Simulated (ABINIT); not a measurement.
Phonon calculation, with input and output: MnPt (part 1 of 4)

- system: MnPt (P4/mmm, 2 atoms in the cell)
- method: Kohn-Sham DFT of a periodic cell, LDA, DFT+U, JTH PAW LDA v2.0, spin-polarised (ABINIT 10.8.3)

The structure derives from an entry of the Crystallography Open Database. The geometry was changed: volume scaled by 0.92.

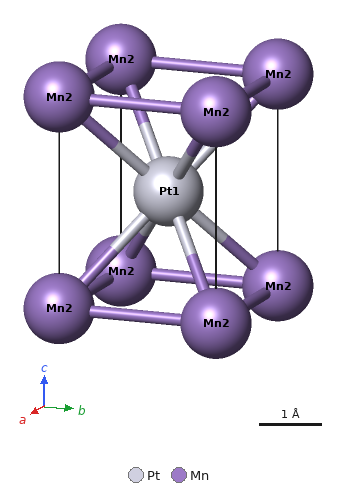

Fig. 1: The structure (ball-and-stick view of the cell of the calculation, seen slightly off an axis; atoms are numbered from 1 in the order of the input).

Input:
```
# Datasets
ndtset 2

# Pseudopotentials
pp_dirpath "./"
pseudos "Pt.LDA_PW-JTH.xml, Mn.LDA_PW-JTH.xml"

# Structure
acell 3*1.0
rprim
     5.2013320330     0.0000000000     0.0000000000
     0.0000000000     5.2013320330     0.0000000000
     0.0000000000     0.0000000000     6.7268110392
ntypat 2
znucl 78 25
natom 2
typat 1 2
chkprim 0
chksymtnons 0
tolsym 1.0e-6
xred
            1/2            1/2            1/2
            0.0            0.0            0.0

# Plane-wave basis
ecut 15.0
pawecutdg 30.0

# k points
ngkpt 8 8 4
nshiftk 1
shiftk 0.0 0.0 0.0

# Exchange and correlation
ixc 7

# Bands and occupations
nband 21
occopt 4
tsmear 0.136 eV

# Spin
nsppol 2
spinat
     0.0000000000     0.0000000000     0.0000000000
     0.0000000000     0.0000000000     4.0000000000

# DFT+U
usepawu 1
lpawu 2 2
upawu 1.0 3.5 eV
jpawu 0.0 0.0 eV
dmatpuopt 1

# SCF cycle
nstep 80

# Output
prteig 0
prtebands 0
prtwf 0
prtden 0
prtpot 0

# Dataset 1: ground state
kptopt1 1
tolvrs1 1.0e-15
prtwf1 1
tolwfr1 1.0e-17
nbdbuf1 3

# Dataset 2: response at q = 0 to atomic displacements
rfphon2 1
rfatpol2 1 2
rfdir2 1 1 1
getwfk2 1
kptopt2 2
nqpt2 1
qpt2 0.0 0.0 0.0
tolvrs2 1.0e-6
```

File mrgddb.in:
```
merged_DDB
MnPt
2
runo_DS1_DDB
runo_DS2_DDB
```

File anaddb.abi:
```
ddb_filepath "merged_DDB"
output_file "anaddb.abo"
outdata_prefix "ana"
asr 1
chneut 0
dipdip 0
dieflag 0
enunit 0
eivec 1
nph1l 1
qph1l 0.0 0.0 0.0 1.0
```

Run on 1 thread of Arm Neoverse V1, 24 GiB of memory available, shared host.

Launch command:
```bash
abinit run.abi > log 2>&1
mrgddb < mrgddb.in > mrgddb.log 2>&1
anaddb anaddb.abi > anaddb.log 2>&1
```

Log:
```
.Version 10.8.3 of ABINIT
 DATASET    1 : space group P4/m m m (#123); Bravais tP (primitive tetrag.)
================================================================================
 Values of the parameters that define the memory need for DATASET  1.
     intxc =       0    ionmov =       0      iscf =      17    lmnmax =      18
     lnmax =       6     mgfft =      24  mpssoang =       3    mqgrid =    3001
     natom =       2  nloc_mem =       2    nspden =       2   nspinor =       1
    nsppol =       2      nsym =      16    n1xccc =       1    ntypat =       2
    occopt =       4   xclevel =       1
       mpw =         523          nfft =        9600          nkpt =          45
 PAW method is used; the additional fine FFT grid is defined by:
   mgfftf=        36    nfftf =     26244
================================================================================
================================================================================

 DATASET    2 : space group P4/m m m (#123); Bravais tP (primitive tetrag.)
================================================================================
 Values of the parameters that define the memory need for DATASET  2 (RF).
     intxc =       0      iscf =       7    lmnmax =      18     lnmax =       6
     mgfft =      24  mpssoang =       3    mqgrid =    3001     natom =       2
  nloc_mem =       2    nspden =       2   nspinor =       1    nsppol =       2
      nsym =      16    n1xccc =       1    ntypat =       2    occopt =       4
   xclevel =       1
      nfft =        9600          nkpt =         132
================================================================================
================================================================================

--------------------------------------------------------------------------------
------------- Echo of variables that govern the present computation ------------
--------------------------------------------------------------------------------
 -outvars: echo values of preprocessed input variables --------
            acell      1.0000000000E+00  1.0000000000E+00  1.0000000000E+00 Bohr
              amu      1.95080000E+02  5.49380500E+01
          chkprim           0
      chksymtnons           0
        dmatpuopt           1
             ecut      1.50000000E+01 Hartree
           getwfk1          0
           getwfk2          1
             iscf1         17
             iscf2          7
                       outvar_i_n : Printing only first  50 k-points.
              ixc           7
           jdtset        1    2
                       outvar_i_n : Printing only first  50 k-points.
           kptopt1          1
           kptopt2          2
         kptrlatt        8    0    0      0    8    0      0    0    4
          kptrlen      2.69072442E+01
            lpawu           2       2
            natom           2
            nband1         21
            nband2         21
           nbdbuf1          3
           nbdbuf2          2
           ndtset           2
            ngfft          20      20      24
          ngfftdg          27      27      36
             nkpt1         45
             nkpt2        132
             nqpt1          0
             nqpt2          1
           nspden           2
           nsppol           2
            nstep          80
             nsym          16
           ntypat           2
                       prtocc : prtvol=0, do not print more k-points.
                       1.000000  1.000000  1.000000  1.000000  1.000000  1.000000
                       1.000000  1.000000  1.000000  1.000000  1.000000  1.000000
                       1.000000  0.000000  0.000000  0.000000  0.000000  0.000000
                       0.000000  0.000000  0.000000
                       1.000000  1.000000  1.000000  1.000000  1.000000  1.000000
                       1.000000  1.000000  1.000000  1.000000  1.000000  1.000000
                       1.000000  0.000000  0.000000  0.000000  0.000000  0.000000
                       0.000000  0.000000  0.000000
                       1.000000  1.000000  1.000000  1.000000  1.000000  1.000000
                       1.000000  1.000000  1.000000  1.000000  1.000000  1.000000
                       1.000000  0.000000  0.000000  0.000000  0.000000  0.000000
                       0.000000  0.000000  0.000000
                       1.000000  1.000000  1.000000  1.000000  1.000000  1.000000
                       1.000000  1.000000  1.000000  1.000000  1.000000  1.000000
                       1.000000  0.000000  0.000000  0.000000  0.000000  0.000000
                       0.000000  0.000000  0.000000
                       1.000000  1.000000  1.000000  1.000000  1.000000  1.000000
                       1.000000  1.000000  1.000000  1.000000  1.000000  1.000000
                       1.000000  0.000000  0.000000  0.000000  0.000000  0.000000
                       0.000000  0.000000  0.000000
                       1.000000  1.000000  1.000000  1.000000  1.000000  1.000000
                       1.000000  1.000000  1.000000  1.000000  1.000000  1.000000
                       1.000000  0.000000  0.000000  0.000000  0.000000  0.000000
                       0.000000  0.000000  0.000000
                       1.000000  1.000000  1.000000  1.000000  1.000000  1.000000
                       1.000000  1.000000  1.000000  1.000000  1.000000  1.000000
                       1.000000  0.000000  0.000000  0.000000  0.000000  0.000000
                       0.000000  0.000000  0.000000
                       1.000000  1.000000  1.000000  1.000000  1.000000  1.000000
                       1.000000  1.000000  1.000000  1.000000  1.000000  1.000000
                       1.000000  0.000000  0.000000  0.000000  0.000000  0.000000
                       0.000000  0.000000  0.000000
                       1.000000  1.000000  1.000000  1.000000  1.000000  1.000000
                       1.000000  1.000000  1.000000  1.000000  1.000000  1.000000
                       1.000000  0.000000  0.000000  0.000000  0.000000  0.000000
                       0.000000  0.000000  0.000000
                       1.000000  1.000000  1.000000  1.000000  1.000000  1.000000
                       1.000000  1.000000  1.000000  1.000000  1.000000  1.000000
                       1.000000  0.000000  0.000000  0.000000  0.000000  0.000000
                       0.000000  0.000000  0.000000
                       1.000000  1.000000  1.000000  1.000000  1.000000  1.000000
                       1.000000  1.000000  1.000000  1.000000  1.000000  1.000000
                       1.000000  0.000000  0.000000  0.000000  0.000000  0.000000
                       0.000000  0.000000  0.000000
                       1.000000  1.000000  1.000000  1.000000  1.000000  1.000000
                       1.000000  1.000000  1.000000  1.000000  1.000000  1.000000
                       1.000000  0.000000  0.000000  0.000000  0.000000  0.000000
                       0.000000  0.000000  0.000000
                       1.000000  1.000000  1.000000  1.000000  1.000000  1.000000
                       1.000000  1.000000  1.000000  1.000000  1.000000  1.000000
                       1.000000  0.000000  0.000000  0.000000  0.000000  0.000000
                       0.000000  0.000000  0.000000
                       1.000000  1.000000  1.000000  1.000000  1.000000  1.000000
                       1.000000  1.000000  1.000000  1.000000  1.000000  1.000000
                       1.000000  0.000000  0.000000  0.000000  0.000000  0.000000
                       0.000000  0.000000  0.000000
                       1.000000  1.000000  1.000000  1.000000  1.000000  1.000000
                       1.000000  1.000000  1.000000  1.000000  1.000000  1.000000
                       1.000000  0.000000  0.000000  0.000000  0.000000  0.000000
                       0.000000  0.000000  0.000000
                       1.000000  1.000000  1.000000  1.000000  1.000000  1.000000
                       1.000000  1.000000  1.000000  1.000000  1.000000  1.000000
                       1.000000  0.000000  0.000000  0.000000  0.000000  0.000000
                       0.000000  0.000000  0.000000
                       1.000000  1.000000  1.000000  1.000000  1.000000  1.000000
                       1.000000  1.000000  1.000000  1.000000  1.000000  1.000000
                       1.000000  0.000000  0.000000  0.000000  0.000000  0.000000
                       0.000000  0.000000  0.000000
                       1.000000  1.000000  1.000000  1.000000  1.000000  1.000000
                       1.000000  1.000000  1.000000  1.000000  1.000000  1.000000
                       1.000000  0.000000  0.000000  0.000000  0.000000  0.000000
                       0.000000  0.000000  0.000000
                       1.000000  1.000000  1.000000  1.000000  1.000000  1.000000
                       1.000000  1.000000  1.000000  1.000000  1.000000  1.000000
                       1.000000  0.000000  0.000000  0.000000  0.000000  0.000000
                       0.000000  0.000000  0.000000
                       1.000000  1.000000  1.000000  1.000000  1.000000  1.000000
                       1.000000  1.000000  1.000000  1.000000  1.000000  1.000000
                       1.000000  0.000000  0.000000  0.000000  0.000000  0.000000
                       0.000000  0.000000  0.000000
                       1.000000  1.000000  1.000000  1.000000  1.000000  1.000000
                       1.000000  1.000000  1.000000  1.000000  1.000000  1.000000
                       1.000000  0.000000  0.000000  0.000000  0.000000  0.000000
                       0.000000  0.000000  0.000000
                       1.000000  1.000000  1.000000  1.000000  1.000000  1.000000
                       1.000000  1.000000  1.000000  1.000000  1.000000  1.000000
                       1.000000  0.000000  0.000000  0.000000  0.000000  0.000000
                       0.000000  0.000000  0.000000
                       1.000000  1.000000  1.000000  1.000000  1.000000  1.000000
                       1.000000  1.000000  1.000000  1.000000  1.000000  1.000000
                       1.000000  0.000000  0.000000  0.000000  0.000000  0.000000
                       0.000000  0.000000  0.000000
                       1.000000  1.000000  1.000000  1.000000  1.000000  1.000000
                       1.000000  1.000000  1.000000  1.000000  1.000000  1.000000
                       1.000000  0.000000  0.000000  0.000000  0.000000  0.000000
                       0.000000  0.000000  0.000000
                       1.000000  1.000000  1.000000  1.000000  1.000000  1.000000
                       1.000000  1.000000  1.000000  1.000000  1.000000  1.000000
                       1.000000  0.000000  0.000000  0.000000  0.000000  0.000000
                       0.000000  0.000000  0.000000
                       1.000000  1.000000  1.000000  1.000000  1.000000  1.000000
                       1.000000  1.000000  1.000000  1.000000  1.000000  1.000000
                       1.000000  0.000000  0.000000  0.000000  0.000000  0.000000
                       0.000000  0.000000  0.000000
                       1.000000  1.000000  1.000000  1.000000  1.000000  1.000000
                       1.000000  1.000000  1.000000  1.000000  1.000000  1.000000
                       1.000000  0.000000  0.000000  0.000000  0.000000  0.000000
                       0.000000  0.000000  0.000000
                       1.000000  1.000000  1.000000  1.000000  1.000000  1.000000
                       1.000000  1.000000  1.000000  1.000000  1.000000  1.000000
                       1.000000  0.000000  0.000000  0.000000  0.000000  0.000000
                       0.000000  0.000000  0.000000
                       1.000000  1.000000  1.000000  1.000000  1.000000  1.000000
                       1.000000  1.000000  1.000000  1.000000  1.000000  1.000000
                       1.000000  0.000000  0.000000  0.000000  0.000000  0.000000
                       0.000000  0.000000  0.000000
                       1.000000  1.000000  1.000000  1.000000  1.000000  1.000000
                       1.000000  1.000000  1.000000  1.000000  1.000000  1.000000
                       1.000000  0.000000  0.000000  0.000000  0.000000  0.000000
                       0.000000  0.000000  0.000000
                       1.000000  1.000000  1.000000  1.000000  1.000000  1.000000
                       1.000000  1.000000  1.000000  1.000000  1.000000  1.000000
                       1.000000  0.000000  0.000000  0.000000  0.000000  0.000000
                       0.000000  0.000000  0.000000
                       1.000000  1.000000  1.000000  1.000000  1.000000  1.000000
                       1.000000  1.000000  1.000000  1.000000  1.000000  1.000000
                       1.000000  0.000000  0.000000  0.000000  0.000000  0.000000
                       0.000000  0.000000  0.000000
                       1.000000  1.000000  1.000000  1.000000  1.000000  1.000000
                       1.000000  1.000000  1.000000  1.000000  1.000000  1.000000
                       1.000000  0.000000  0.000000  0.000000  0.000000  0.000000
                       0.000000  0.000000  0.000000
                       1.000000  1.000000  1.000000  1.000000  1.000000  1.000000
                       1.000000  1.000000  1.000000  1.000000  1.000000  1.000000
                       1.000000  0.000000  0.000000  0.000000  0.000000  0.000000
                       0.000000  0.000000  0.000000
                       1.000000  1.000000  1.000000  1.000000  1.000000  1.000000
                       1.000000  1.000000  1.000000  1.000000  1.000000  1.000000
                       1.000000  0.000000  0.000000  0.000000  0.000000  0.000000
                       0.000000  0.000000  0.000000
                       1.000000  1.000000  1.000000  1.000000  1.000000  1.000000
                       1.000000  1.000000  1.000000  1.000000  1.000000  1.000000
                       1.000000  0.000000  0.000000  0.000000  0.000000  0.000000
                       0.000000  0.000000  0.000000
                       1.000000  1.000000  1.000000  1.000000  1.000000  1.000000
                       1.000000  1.000000  1.000000  1.000000  1.000000  1.000000
                       1.000000  0.000000  0.000000  0.000000  0.000000  0.000000
                       0.000000  0.000000  0.000000
                       1.000000  1.000000  1.000000  1.000000  1.000000  1.000000
                       1.000000  1.000000  1.000000  1.000000  1.000000  1.000000
                       1.000000  0.000000  0.000000  0.000000  0.000000  0.000000
                       0.000000  0.000000  0.000000
                       1.000000  1.000000  1.000000  1.000000  1.000000  1.000000
                       1.000000  1.000000  1.000000  1.000000  1.000000  1.000000
                       1.000000  0.000000  0.000000  0.000000  0.000000  0.000000
                       0.000000  0.000000  0.000000
                       1.000000  1.000000  1.000000  1.000000  1.000000  1.000000
                       1.000000  1.000000  1.000000  1.000000  1.000000  1.000000
                       1.000000  0.000000  0.000000  0.000000  0.000000  0.000000
                       0.000000  0.000000  0.000000
                       1.000000  1.000000  1.000000  1.000000  1.000000  1.000000
                       1.000000  1.000000  1.000000  1.000000  1.000000  1.000000
                       1.000000  0.000000  0.000000  0.000000  0.000000  0.000000
                       0.000000  0.000000  0.000000
                       1.000000  1.000000  1.000000  1.000000  1.000000  1.000000
                       1.000000  1.000000  1.000000  1.000000  1.000000  1.000000
                       1.000000  0.000000  0.000000  0.000000  0.000000  0.000000
                       0.000000  0.000000  0.000000
                       1.000000  1.000000  1.000000  1.000000  1.000000  1.000000
                       1.000000  1.000000  1.000000  1.000000  1.000000  1.000000
                       1.000000  0.000000  0.000000  0.000000  0.000000  0.000000
                       0.000000  0.000000  0.000000
                       1.000000  1.000000  1.000000  1.000000  1.000000  1.000000
                       1.000000  1.000000  1.000000  1.000000  1.000000  1.000000
                       1.000000  0.000000  0.000000  0.000000  0.000000  0.000000
                       0.000000  0.000000  0.000000
                       1.000000  1.000000  1.000000  1.000000  1.000000  1.000000
                       1.000000  1.000000  1.000000  1.000000  1.000000  1.000000
                       1.000000  0.000000  0.000000  0.000000  0.000000  0.000000
                       0.000000  0.000000  0.000000
                       1.000000  1.000000  1.000000  1.000000  1.000000  1.000000
                       1.000000  1.000000  1.000000  1.000000  1.000000  1.000000
                       1.000000  0.000000  0.000000  0.000000  0.000000  0.000000
                       0.000000  0.000000  0.000000
                       1.000000  1.000000  1.000000  1.000000  1.000000  1.000000
                       1.000000  1.000000  1.000000  1.000000  1.000000  1.000000
                       1.000000  0.000000  0.000000  0.000000  0.000000  0.000000
                       0.000000  0.000000  0.000000
                       1.000000  1.000000  1.000000  1.000000  1.000000  1.000000
                       1.000000  1.000000  1.000000  1.000000  1.000000  1.000000
                       1.000000  0.000000  0.000000  0.000000  0.000000  0.000000
                       0.000000  0.000000  0.000000
                       1.000000  1.000000  1.000000  1.000000  1.000000  1.000000
                       1.000000  1.000000  1.000000  1.000000  1.000000  1.000000
                       1.000000  0.000000  0.000000  0.000000  0.000000  0.000000
                       0.000000  0.000000  0.000000
                       1.000000  1.000000  1.000000  1.000000  1.000000  1.000000
                       1.000000  1.000000  1.000000  1.000000  1.000000  1.000000
                       1.000000  0.000000  0.000000  0.000000  0.000000  0.000000
                       0.000000  0.000000  0.000000
                       prtocc : prtvol=0, do not print more k-points.
           occopt           4
        optdriver1          0
        optdriver2          1
        pawecutdg      3.00000000E+01 Hartree
           prtden           0
        prtebands           0
           prteig           0
            prtwf1          1
```

Timing: the LDA+U phonon run behind this took 5 min of wall time on one thread of Arm Neoverse V1. The machine was shared, so the time is rough.
